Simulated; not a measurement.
## InSe: 9 runs along one coordinate

System: InSe (R3m, 4 atoms in the cell).
Method: DFT PBE+D3(BJ), scalar-relativistic, plane waves, PAW, no spin polarisation.

The 9 runs differ only in the geometry, by a shift of atoms along one path in a fixed cell. The shift s is measured from run 5: Se3 moves along the Cartesian direction (0.00, 0.00, 1.00), and Se4 with it in fixed proportion. The structure derives from an entry of the Crystallography Open Database.

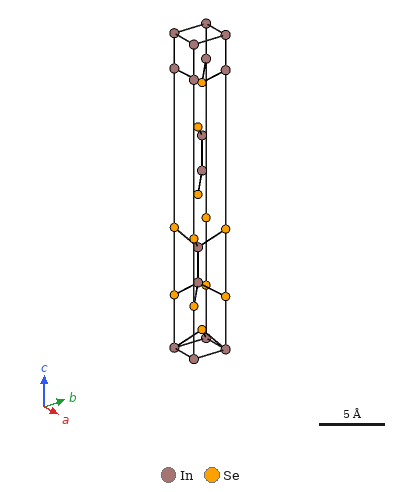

Figure 1. The structure of run 5 (ball-and-stick view of the cell 3 times as large as that of the calculation, set on its symmetry axes, seen slightly off an axis).

### Input of run 5
```yaml
crystal:
  lattice:
    - [1.9999996503, 1.1547003365, 8.31667]
    - [-1.9999996503, 1.1547003365, 8.31667]
    - [0.0, -2.309400673, 8.31667]
  atoms:
    - { symbol: In, position: [0.0, 0.0, 0.0] }
    - { symbol: In, position: [0.1122, 0.1122, 0.1122] }
    - { symbol: Se, position: [0.6175040072, 0.6175040072, 0.6175040072] }
    - { symbol: Se, position: [0.8320040072, 0.8320040072, 0.8320040072] }
basis:
  ecutwfc: 300.0
kpoints:
  mp_grid: { grid: [6, 6, 6] }
hamiltonian:
  xc: pbe
  dispersion: d3bj
scf:
  occupations: { method: gaussian, width: 0.03 }
output:
  forces: true
  stress: true
  eigenvalues: true
```

Command:
```bash
dft run input.yaml --threads 1 --pin off --max-ram 2560MiB --backend cpu --events-out ev --progress --plain --runs-dir out
```

Lattice vectors (Å) and fractional positions of run 5:
```
   2.000000    1.154700    8.316670
  -2.000000    1.154700    8.316670
   0.000000   -2.309401    8.316670
In  0.000000  0.000000  0.000000
In  0.112200  0.112200  0.112200
Se  0.617504  0.617504  0.617504
Se  0.832004  0.832004  0.832004
```

Run 8 differs from it as follows:
```diff
-    - { symbol: Se, position: [0.6175040072, 0.6175040072, 0.6175040072] }
-    - { symbol: Se, position: [0.8320040072, 0.8320040072, 0.8320040072] }
+    - { symbol: Se, position: [0.6225140252, 0.6225140252, 0.6225140252] }
+    - { symbol: Se, position: [0.8370140252, 0.8370140252, 0.8370140252] }
```

### Results, with one run withheld

| run | shift s of Se3 (Å) | free energy per atom, from the lowest run given (meV) | pressure (GPa) | gap on the mesh (eV) | force along the path (eV/Å) |
| --- | --- | --- | --- | --- | --- |
| 1 | −0.2500 | 56.59 | 1.50 | 0.23 | 2.384 |
| 2 | −0.2000 | 30.35 | 1.34 | 0.29 | 1.811 |
| 3 | −0.1500 | 11.41 | 1.22 | 0.34 | 1.216 |
| 4 | −0.1000 | 0.00 | 1.15 | 0.38 | 0.608 |
| 5 | 0.0000 | 0.19 | 1.16 | 0.37 | −0.622 |
| 6 | 0.0500 | 11.77 | 1.24 | 0.34 | −1.229 |
| 7 | 0.1000 | 30.84 | 1.36 | 0.28 | −1.820 |
| 8 | 0.1250 | ? | ? | ? | ? |
| 9 | 0.1500 | 57.18 | 1.54 | 0.20 | −2.389 |

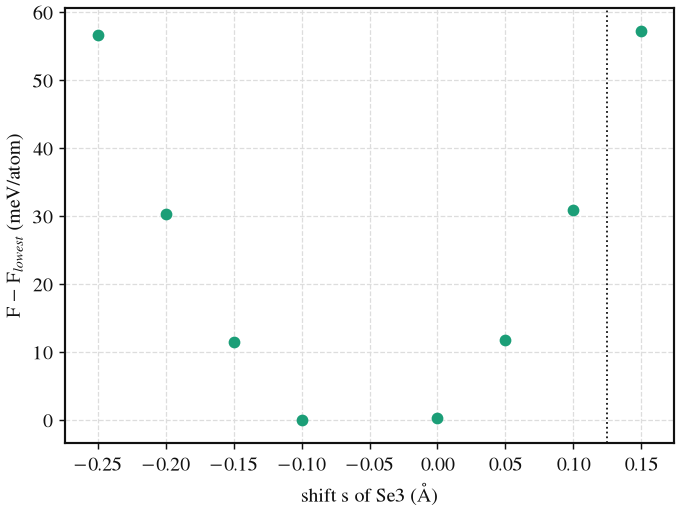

Figure 2. Free energy per atom of the runs given; the dotted line marks run 8.

What should run 8 give?

A cubic polynomial in the coordinate, fitted to the 8 runs given, misses them by at most 0.13 meV per atom. With x = s + 0.0500, it reads F = −3.5944 + 1.8899 x + 1513.9 x² − 10.505 x³ (meV per atom). At run 8 it gives 43.04 meV per atom, and the run itself gives 43.12. The slope of the fit gives a force −dF/ds of −2.123 eV/Å along the path (summed over the atoms that move), and the printed forces give −2.108 eV/Å. The fit has its minimum at s = −0.0506 Å. The gap on the mesh lies between 0.20 eV (run 9) and 0.38 eV (run 4); run 8 has 0.24 eV. These are gaps of this functional on this mesh, which can miss the band edges; they aren't the measured gap.

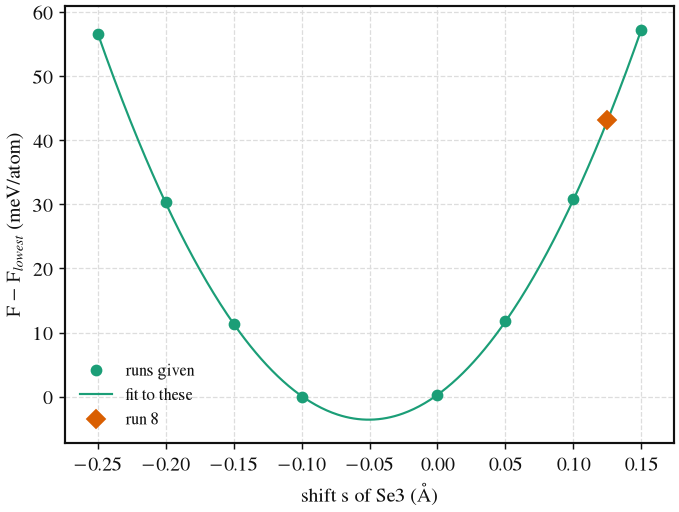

Figure 3. The fit and the withheld run.

### Output, shortened to warnings, some set-up lines, iterations and results (run 8)
```
Warning: basis.ecutwfc = 300 eV is below the records' recommended 420 eV, and the density's cutoff is lower with it unless basis.ecutrho_ratio is high enough to keep the records' density cutoff: compare with a run at a higher cutoff
Basis set: ecut = 300 eV, 1379 PW (Γ), FFT grids on a1−a3, a2−a3, a3, exchange–correlation on 48×48×100 points (8 copies of the dense FFT grid, shifted against one another)
Symmetry: 6 space group operations
k-points: 32 of 216 (time reversal used)
Initial density: superposition of atomic densities (neutral atoms: chi_scale 0, normalization atom), corrected by the library's trained network
[...]
SCF iter   1: F=—  HF=-22136.689344 eV  |F-HF|=—  |Δ(HF+E_count)|=         —  Δρ=2.62e-3  dr2=7.14e-3  ethr=1.77e-3  ⟨swp⟩=6.3  Hψ=4656  notcnv=0
SCF iter   2: F=—  HF=-22136.684281 eV  |F-HF|=—  |Δ(HF+E_count)|=   5.06e-3  Δρ=1.29e-3  dr2=9.13e-4  ethr=1.23e-5  ⟨swp⟩=2.0  Hψ=2459  notcnv=0  defer=37
SCF iter   3: F=—  HF=-22136.684394 eV  |F-HF|=—  |Δ(HF+E_count)|=   1.12e-4  Δρ=4.81e-4  dr2=1.80e-4  ethr=1.57e-6  ⟨swp⟩=2.0  Hψ=1691  notcnv=0  defer=5
SCF iter   4: F=—  HF=-22136.684468 eV  |F-HF|=—  |Δ(HF+E_count)|=   7.42e-5  Δρ=1.60e-4  dr2=2.35e-5  ethr=3.11e-7  ⟨swp⟩=2.0  Hψ=1303  notcnv=0  defer=5
SCF iter   5: F=—  HF=-22136.684441 eV  |F-HF|=—  |Δ(HF+E_count)|=   2.64e-5  Δρ=3.03e-5  dr2=1.84e-6  ethr=4.06e-8  ⟨swp⟩=2.5  Hψ=1641  notcnv=0  defer=5
SCF iter   6: F=—  HF=-22136.684442 eV  |F-HF|=—  |Δ(HF+E_count)|=   9.19e-7  Δρ=1.31e-5  dr2=3.29e-7  ethr=3.18e-9  ⟨swp⟩=2.0  Hψ=2011  notcnv=0  defer=5
SCF iter   7: F=-22136.684443 eV  HF=-22136.684443 eV  |F-HF|=7.92e-9  |Δ(HF+E_count)|=   3.69e-7  Δρ=3.19e-6  dr2=2.04e-8  ethr=1.72e-10  ⟨swp⟩=5.5  Hψ=4275  notcnv=0
SCF 1 converged in 7 iterations: F = -22136.684443 eV  dr2 = 2.04e-8
SCF converged after 7 iterations
Free energy (F): -22136.684443 eV
Harris-Foulkes:  -22136.684443 eV  (|F-HF|=7.92e-9)
Internal energy: -22136.684443 eV  (E = F + TS)
E sigma→0 (E₀):  -22136.684443 eV
Fermi energy:    7.627986 eV
--- Per-component energies (eV) ---
  E_band       = -906.082034
  E_kinetic    = 726.260167
  E_local      = -7853.546638  (includes V_loc(G=0)·N_el)
  E_nonlocal   = -456.413539
  E_hartree    = 3624.297253
  E_xc         = -639.721209
  E_vxc        = -395.701564  (∫ρ·V_xc dr)
  E_paw        = -12134.953543  (= ΣΔE_a)
  E_vpaw       = -175.282033  (= ΣTr[D̂ρ^β])
  E_aug_tail   = 0.001961  (compensation charges beyond the density's cutoff)
  E_ewald      = -5401.389052
  E_disp       = -1.219843  (pairwise vdW)
  E_smearing   = -0.000000  (= −TS)
  E_closure    = -0.000000  (closes the sum)
  Σ components = -22136.684443   (vs F -22136.684443, Δ=0.00e0)
--- Forces (eV/Å), atoms counted from 1 ---
  atom   1  In    -0.00000000    -0.00000000     1.23170696
  atom   2  In     0.00000000    -0.00000000     0.87612297
  atom   3  Se     0.00000000     0.00000000    -1.24796160
  atom   4  Se    -0.00000000     0.00000000    -0.85989304
  max |Σ_I F_I| component: 2.47e-5 eV/Å
--- Stress (GPa, compression-positive) ---
        2.093258       0.000000       0.000000
        0.000000       2.093258      -0.000000
        0.000000      -0.000000       0.144773
  P = ⅓ Tr σ = 1.4438 GPa (14.438 kbar)
```

The program warns: the cutoff is below the recommended one.

Timing: 8 timed runs behind this (PBE+D3(BJ) single point; inputs of 4 atoms) took 5.3 to 5.7 s of wall time each (median 5.5 s), on one thread of Arm Neoverse V2. The hosts were shared, so the times are rough. The program was a development build.
